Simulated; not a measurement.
Consider TiAl.

```
Ti Al
1.0
     2.86726    0.00000    0.00000
    -1.43363    2.48312    0.00000
     0.00000    0.00000    4.67808
Ti Al
1 1
Direct
  0.00000 0.00000 0.00000
  0.33333 0.66667 0.50000
```

Space group P-6m2; a cell that goes back to a database of computed crystals (as listed there, or changed since), not necessarily the ambient phase; computed without spin polarisation.

The calculation used DFT r2SCAN, scalar-relativistic, plane waves, PAW.

Question: What can the converged valence pseudo-density and electron localisation function tell about the bonding?

Answer: Ti–Al (2.87 Å): the density is about 0.2 e/Å³ at the midpoint; the ELF is about 0.40 at the midpoint.

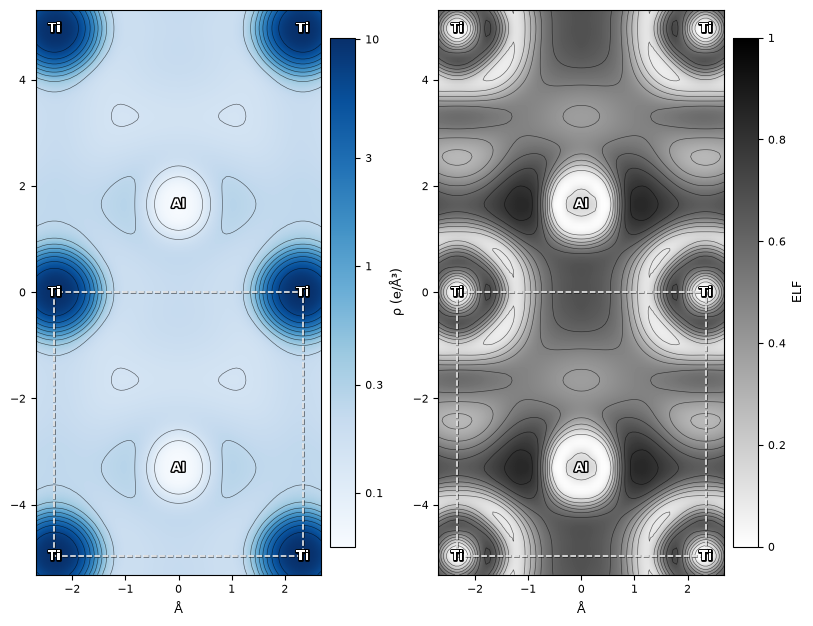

Computed valence pseudo-density and electron localisation function on the (110) plane of the conventional cell, in this order. 

Run time: a run of the r2SCAN single point behind this (2 atoms in its input) took 19 s on one thread of Intel Xeon 6975P-C (Granite Rapids), with a peak memory of 0.65 GiB. The host was shared with other jobs. The program was a development build.
